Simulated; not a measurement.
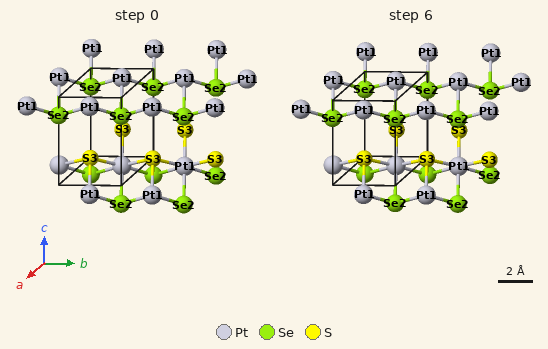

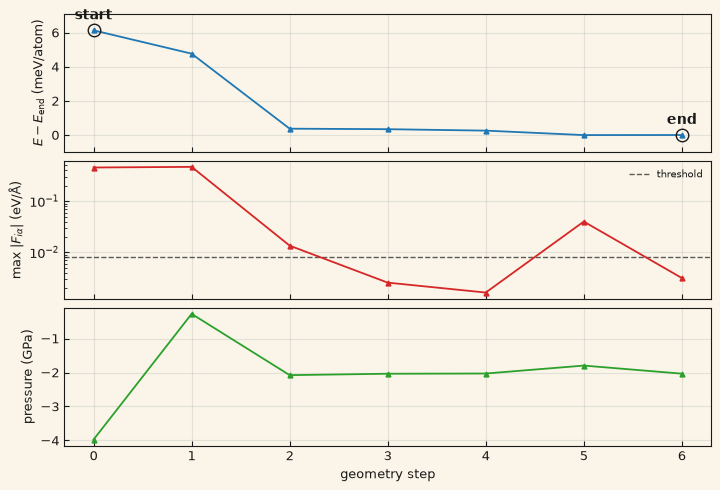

First and last geometry of a relaxation of solid PtSeS (set up in P3m1), with the history of the run. The picture is a ball-and-stick view of the cell of the calculation, repeated 1 × 2 × 1 with one cell outlined, seen from a free direction.

Case: biaxial strain in the a-b plane of +2.0 %; c and atoms relaxed.

The calculation used an electronic-structure code, DFT PBE, scalar-relativistic, plane waves, PAW. (plane-wave cutoff 420 eV; k-point mesh 9 × 9 × 4; occupations gaussian; smearing width 0.02 eV; no spin polarisation; cell relaxed at fixed a, b, gamma; force threshold 0.008 eV/Å; at most 40 steps)

### What do the curves and the structures tell?

The run was cut off at its time limit before it had confirmed the relaxation, so the last structure need not be the relaxed one. The energy falls by 6.1 meV per atom in 6 geometry steps. The largest force component goes from 0.46 to 0.0031 eV/Å. The pressure goes from −3.97 to −2.03 GPa. The largest moves relative to the cell, 0.009 Å, are those of Se2 and S3. S3 goes along +c. Largest moves by element: S 0.009 Å, Se 0.008 Å. Pt stays in place. Cell: a = b unchanged at 3.738 Å, c 6.216 → 5.980 Å (−3.8 %). Volume −3.8 %. Some distances before and after: Pt1–Se2 2.536 → 2.514 Å, Pt1–S3 2.471 → 2.453 Å. The space group stays P3m1 (No. 156). The run took about 2 core-minutes on a shared host.
